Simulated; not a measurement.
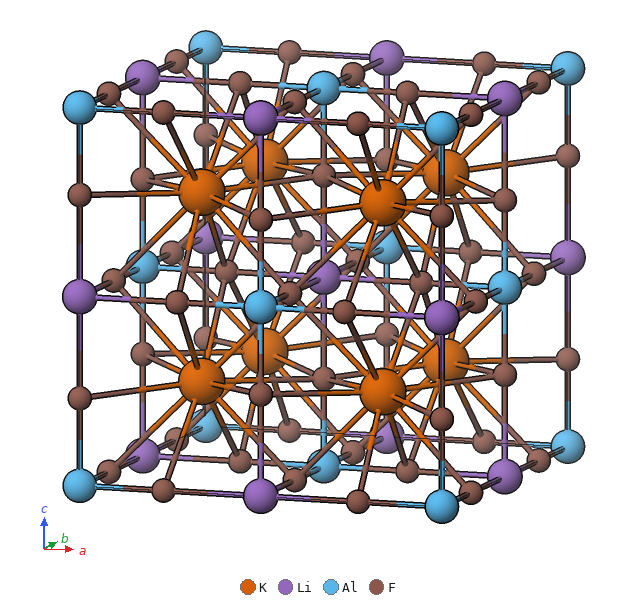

Structure drawing (ball-and-stick), viewed slightly off an axis. Lines trace the edges of the conventional unit cell. Cell: a = 7.79 Å, b = 7.79 Å, c = 7.79 Å, α = 90.00°, β = 90.00°, γ = 90.00°.

The structure is a measured structure from the Crystallography Open Database, scaled to 97.9 % of the listed volume; no relaxation was done. A calculation with the program used it as input.

In words:

Answer. The material is K2LiAlF6. The lattice is face-centred cubic and the space group Fm-3m (No. 225). It belongs to the family called double perovskite (elpasolite, K₂NaAlF₆ type). The cell has 40 atoms, namely 8 K, 4 Li, 4 Al, 24 F. The coordination shell of K holds twelve F in a cuboctahedral arrangement at about 2.8 Å. The neighbours of Li are six F in an octahedral arrangement at about 2.1 Å. About every Al there are six F in an octahedral arrangement at about 1.8 Å. The neighbours of F are four K, one Li and one Al in a distorted octahedral arrangement (about 2.8 Å to K, 2.1 Å to Li, 1.8 Å to Al). With all bonds counted the structure is a three-dimensional framework. Leaving out the bonds to K and Li, what remains is separate AlF6 groups.

Computational set-up: DFT, PAW plane waves, PBE, plane waves up to 420 eV, k-points about 0.23 Å⁻¹ apart, Fermi-Dirac smearing of 0.1 eV, no spin polarisation.

Is the electronic structure metallic or gapped?

Answer. An insulator at this level, with a gap of 8.05 eV on the k-mesh.

What are the atomic charges by Bader's partition?

Answer. K +0.88 e; Li +0.92 e; Al +2.60 e; F -0.88 e.

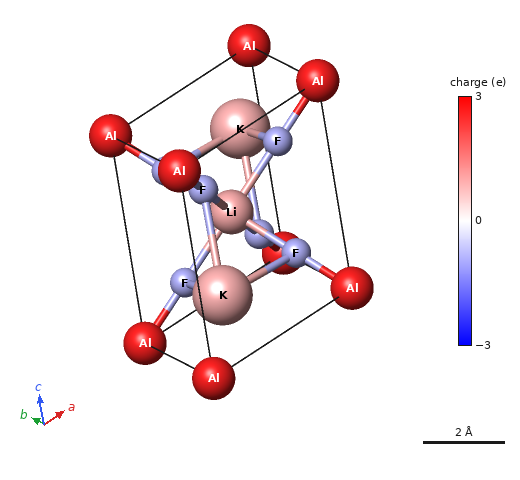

The atoms coloured by those charges. The run's cell of 10 atoms is drawn, so axes and origin can differ from the first picture.

Is this an equilibrium geometry for the method given?

Answer. No. The largest force is 0.65 eV/Å, on F. The pressure is 6.4 GPa, so the cell would expand.

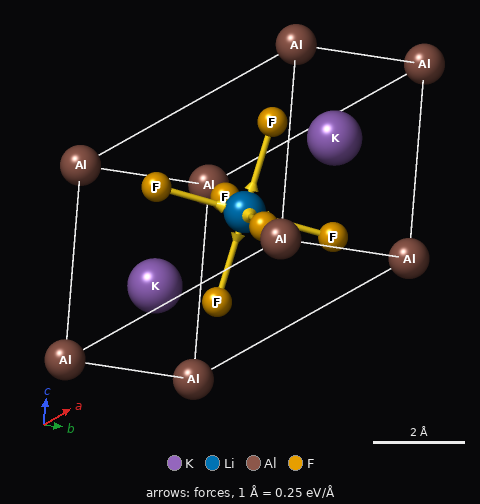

The forces as arrows. The run's cell of 10 atoms is drawn, so axes and origin can differ from the first picture.

Run time: the run behind this (10 atoms in its input) took 48 s of wall time on one thread (processor not recorded). The program was a development build.
